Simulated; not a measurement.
## Two runs on I

System: I (Fmmm, 1 atom in the cell).
Method of run A: DFT LDA, scalar-relativistic, plane waves, PAW, no spin polarisation.

The structure derives from a Materials Project entry. Text and figures count atoms from 1; the logs count them from 0 in places.

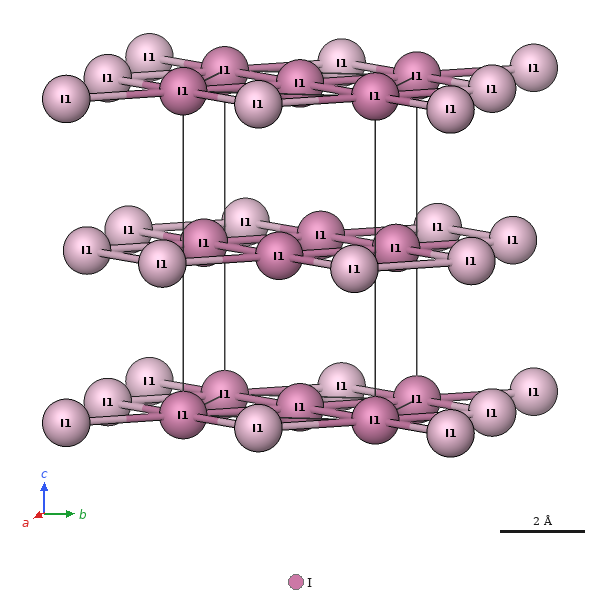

**Figure 1.** The structure as given in the input (ball-and-stick view of the cell 4 times as large as that of the calculation, set on its symmetry axes, seen slightly off an axis; neighbours outside the cell are drawn fainter; atoms are numbered from 1 in the order of the input).

Input file, run A:
```yaml
crystal:
  lattice:
    - [0.0, 2.3656004428, 3.9098401324]
    - [2.1922454667, 0.0, 3.9098401324]
    - [2.1922454667, 2.3656004428, 0.0]
  atoms:
    - { symbol: I, position: [0.0, 0.0, 0.0] }
basis:
  ecutwfc: 420
kpoints:
  mp_grid: { grid: [16, 16, 16] }
hamiltonian:
  xc: lda
scf:
  occupations: { method: gaussian, width: 0.15 }
output:
  forces: true
  stress: true
  eigenvalues: true
```

Launched with:
```bash
dft run input.yaml --threads 1 --pin off --max-ram 1228MiB --backend cpu --events-out ev --progress --plain --runs-dir out
```

Hardware: 1 thread of an x86-64 CPU, shared host.

Output, shortened to warnings, some set-up lines, iterations and results (run A):
```
Basis set: ecut = 420 eV, 797 PW (Γ)
Symmetry: 8 space group operations
k-points: 621 of 4096
Initial density: superposition of atomic densities (neutral atoms: chi_scale 0, normalization atom), corrected by the library's trained network
[...]
SCF iter   1: F=—  HF=-7355.775612 eV  |F-HF|=—  |Δ(HF+E_count)|=         —  Δρ=3.85e-3  dr2=2.26e-3  ethr=1.77e-3  ⟨swp⟩=5.7  Hψ=52275  notcnv=0
SCF iter   2: F=—  HF=-7355.774869 eV  |F-HF|=—  |Δ(HF+E_count)|=   7.43e-4  Δρ=2.36e-3  dr2=9.65e-4  ethr=1.33e-5  ⟨swp⟩=2.2  Hψ=16243  notcnv=0
SCF iter   3: F=—  HF=-7355.774849 eV  |F-HF|=—  |Δ(HF+E_count)|=   2.00e-5  Δρ=6.37e-4  dr2=1.05e-4  ethr=5.68e-6  ⟨swp⟩=2.0  Hψ=13209  notcnv=0
SCF iter   4: F=—  HF=-7355.774748 eV  |F-HF|=—  |Δ(HF+E_count)|=   1.01e-4  Δρ=2.58e-4  dr2=2.48e-5  ethr=6.15e-7  ⟨swp⟩=2.0  Hψ=13174  notcnv=0
SCF iter   5: F=—  HF=-7355.774745 eV  |F-HF|=—  |Δ(HF+E_count)|=   3.10e-6  Δρ=6.51e-5  dr2=4.28e-6  ethr=1.46e-7  ⟨swp⟩=2.0  Hψ=13212  notcnv=0
SCF iter   6: F=—  HF=-7355.774745 eV  |F-HF|=—  |Δ(HF+E_count)|=   1.15e-7  Δρ=1.87e-5  dr2=3.78e-7  ethr=2.52e-8  ⟨swp⟩=2.2  Hψ=9058  notcnv=0
SCF iter   7: F=-7355.774745 eV  HF=-7355.774745 eV  |F-HF|=1.56e-8  |Δ(HF+E_count)|=   1.15e-7  Δρ=6.37e-6  dr2=2.51e-8  ethr=5.88e-10  ⟨swp⟩=6.7  Hψ=38239  notcnv=0
SCF 1 converged in 7 iterations: F = -7355.774745 eV  dr2 = 2.51e-8
SCF converged after 7 iterations
Free energy (F): -7355.774745 eV
Harris-Foulkes:  -7355.774745 eV  (|F-HF|=1.56e-8)
Internal energy: -7355.771103 eV  (E = F + TS)
E sigma→0 (E₀):  -7355.772924 eV
Entropy (-TS):   -0.003642 eV (-3.642 meV/atom)
Fermi energy:    5.585178 eV
--- Per-component energies (eV) ---
  E_band       = -392.522468
  E_kinetic    = 189.164464
  E_local      = -1993.954770  (includes V_loc(G=0)·N_el)
  E_nonlocal   = -87.366957
  E_hartree    = 1021.932112
  E_xc         = -127.143657
  E_vxc        = -128.374354  (∫ρ·V_xc dr)
  E_paw        = -4657.726352  (= ΣΔE_a)
  E_vpaw       = -415.850382  (= ΣTr[D̂ρ^β])
  E_aug_tail   = 0.000066  (compensation charges beyond the density's cutoff)
  E_ewald      = -1701.457224
  E_core_change = 0.781215  (= ΣΔE_core)
  E_smearing   = -0.003642  (= −TS)
  E_closure    = -0.000000  (closes the sum)
  Σ components = -7355.774745   (vs F -7355.774745, Δ=0.00e0)
--- Forces (eV/Å), atoms counted from 1 ---
  atom   1  I      0.00000000     0.00000000     0.00000000
  max |Σ_I F_I| component: 0.00e0 eV/Å
--- Stress (GPa, compression-positive) ---
       -2.706279      -0.000000       0.000000
       -0.000000      -3.300261      -0.000000
        0.000000      -0.000000      -1.024297
  P = ⅓ Tr σ = -2.3436 GPa (-23.436 kbar)
```

For run B the input was changed thus:
```diff
-  mp_grid: { grid: [16, 16, 16] }
+  mp_grid: { grid: [18, 18, 18] }
```

What does this change do to the results?

The free energy of run B is 7.7 meV per atom higher, which measures how much it depends on this numerical setting. The SCF takes 6 iterations against 7. The irreducible k-points go from 621 to 865.

Output, shortened to warnings, some set-up lines, iterations and results (run B):
```
Basis set: ecut = 420 eV, 797 PW (Γ)
Symmetry: 8 space group operations
k-points: 865 of 5832
Initial density: superposition of atomic densities (neutral atoms: chi_scale 0, normalization atom), corrected by the library's trained network
[...]
SCF iter   1: F=—  HF=-7355.767947 eV  |F-HF|=—  |Δ(HF+E_count)|=         —  Δρ=3.87e-3  dr2=2.29e-3  ethr=1.77e-3  ⟨swp⟩=5.7  Hψ=72909  notcnv=0
SCF iter   2: F=—  HF=-7355.767092 eV  |F-HF|=—  |Δ(HF+E_count)|=   8.55e-4  Δρ=2.60e-4  dr2=2.57e-5  ethr=1.35e-5  ⟨swp⟩=2.4  Hψ=25081  notcnv=0
SCF iter   3: F=—  HF=-7355.767091 eV  |F-HF|=—  |Δ(HF+E_count)|=   1.55e-6  Δρ=9.16e-5  dr2=3.25e-6  ethr=1.51e-7  ⟨swp⟩=2.1  Hψ=17233  notcnv=0
SCF iter   4: F=-7355.767089 eV  HF=-7355.767089 eV  |F-HF|=7.92e-8  |Δ(HF+E_count)|=   1.96e-6  Δρ=1.54e-5  dr2=8.09e-8  ethr=1.91e-8  ⟨swp⟩=2.0  Hψ=18052  notcnv=0
SCF iter   5: F=-7355.767089 eV  HF=-7355.767089 eV  |F-HF|=3.13e-10  |Δ(HF+E_count)|=   3.90e-8  Δρ=1.97e-6  dr2=1.53e-9  ethr=4.76e-10  ⟨swp⟩=2.0  Hψ=18040  notcnv=0
SCF iter   6: F=-7355.767089 eV  HF=-7355.767089 eV  |F-HF|=2.00e-11  |Δ(HF+E_count)|=  1.47e-10  Δρ=3.77e-7  dr2=6.83e-11  ethr=9.02e-12  ⟨swp⟩=3.7  Hψ=51058  notcnv=0
SCF 1 converged in 6 iterations: F = -7355.767089 eV  dr2 = 6.83e-11
SCF converged after 6 iterations
Free energy (F): -7355.767089 eV
Harris-Foulkes:  -7355.767089 eV  (|F-HF|=2.00e-11)
Internal energy: -7355.760052 eV  (E = F + TS)
E sigma→0 (E₀):  -7355.763570 eV
Entropy (-TS):   -0.007037 eV (-7.037 meV/atom)
Fermi energy:    5.533999 eV
--- Per-component energies (eV) ---
  E_band       = -392.463522
  E_kinetic    = 189.189979
  E_local      = -1994.012268  (includes V_loc(G=0)·N_el)
  E_nonlocal   = -87.361587
  E_hartree    = 1021.978317
  E_xc         = -127.148049
  E_vxc        = -128.380025  (∫ρ·V_xc dr)
  E_paw        = -4657.730501  (= ΣΔE_a)
  E_vpaw       = -415.856637  (= ΣTr[D̂ρ^β])
  E_aug_tail   = 0.000066  (compensation charges beyond the density's cutoff)
  E_ewald      = -1701.457224
  E_core_change = 0.781215  (= ΣΔE_core)
  E_smearing   = -0.007037  (= −TS)
  E_closure    = -0.000000  (closes the sum)
  Σ components = -7355.767089   (vs F -7355.767089, Δ=0.00e0)
--- Forces (eV/Å), atoms counted from 1 ---
  atom   1  I      0.00000000     0.00000000     0.00000000
  max |Σ_I F_I| component: 6.31e-30 eV/Å
--- Stress (GPa, compression-positive) ---
       -2.612093      -0.000000       0.000000
       -0.000000      -3.076320      -0.000000
        0.000000      -0.000000      -1.057859
  P = ⅓ Tr σ = -2.2488 GPa (-22.488 kbar)
```

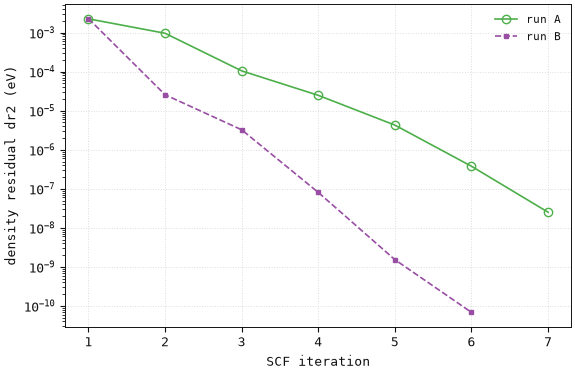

**Figure 2.** Convergence of the two runs: density residual dr2 against the SCF iteration. Run A takes 7 iterations in all, and run B takes 6.

The two runs side by side:

| quantity | run A | run B |
| --- | --- | --- |
| outcome | converged | converged |
| free energy per atom (eV) | −7355.7747 | −7355.7671 |
| energy per atom, smearing taken to zero (eV) | −7355.7729 | −7355.7636 |
| gap on the mesh (eV) | 0.00 | 0.00 |
| pressure (GPa) | −2.34 | −2.25 |
| largest force (eV/Å) | 0.000 | 0.000 |
| SCF iterations | 7 | 6 |
| irreducible k-points | 621 | 865 |
| plane waves at Γ | 797 | 797 |
| wall time (shared host) | 8.3 s | 11 s |

For both runs: The cell holds an odd number of electrons but the run has no spin polarisation.
